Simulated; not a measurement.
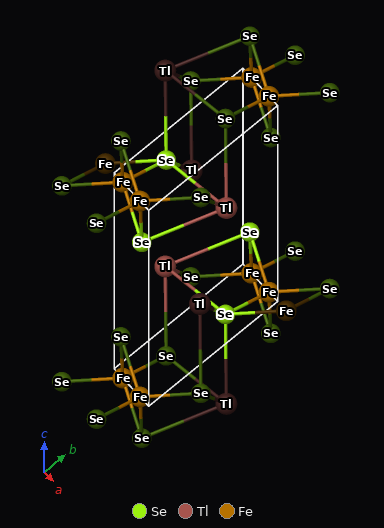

The figure gives a ball-and-stick picture of the atoms, viewed slightly off an axis. One simulation cell is framed, with atoms on its boundary repeated. Atoms just outside the outline that bond to atoms inside are added, in fainter colours.

```xyz
8
Lattice="0.0000 5.5777 0.0000 6.0822 -2.7889 0.0000 3.4099 0.0000 -6.3687" Properties=species:S:1:pos:R:3 pbc="T T T"
Se    2.8556    2.7889   -4.5224
Se    6.6364    0.0000   -1.8463
Tl    3.3881    0.0000   -2.3475
Tl    6.1040    2.7889   -4.0212
Fe    0.0000    1.3905    0.0000
Fe    0.0000    4.1872    0.0000
Se    5.2695    0.0000   -5.7911
Se    4.2225    2.7889   -0.5776
```

Method used: DFT, PAW plane waves, PBE. It ran with a cutoff energy of 420 eV, k-grid 6×6×5, Fermi-Dirac smearing of 0.1 eV, no spin polarisation (a spin-restricted run, not always the ground state).

### What are the atomic charges by Bader's partition?

Tl +0.56 e; Fe +0.56 e; Se -0.56 e.

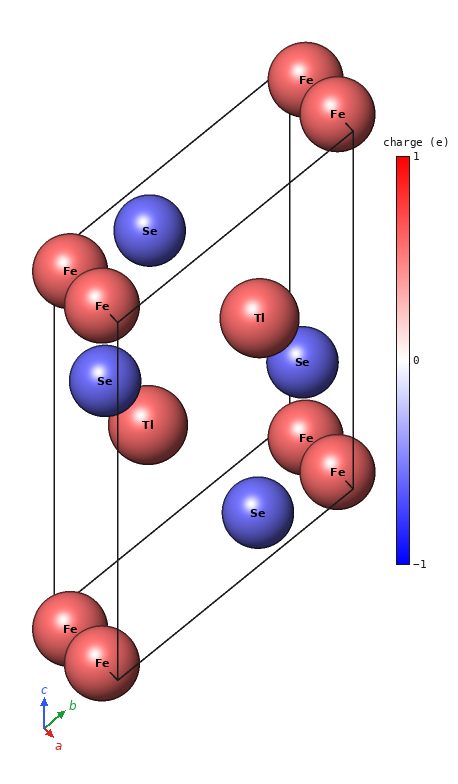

The atoms coloured by those charges.

The structure is a structure as deposited in the Crystallography Open Database, scaled to 104.9 % of the listed volume; no relaxation was done. A calculation with the program used it as input.

At this level of theory the cell isn't at rest (stretched, at -6 GPa and force components up to 1.6 eV/Å), so its distances can differ from those at equilibrium, the more so the softer the solid.

Timing: the run behind this (8 atoms in its input) took 2.1 min of wall time on one thread (processor not recorded). The program was a development build.
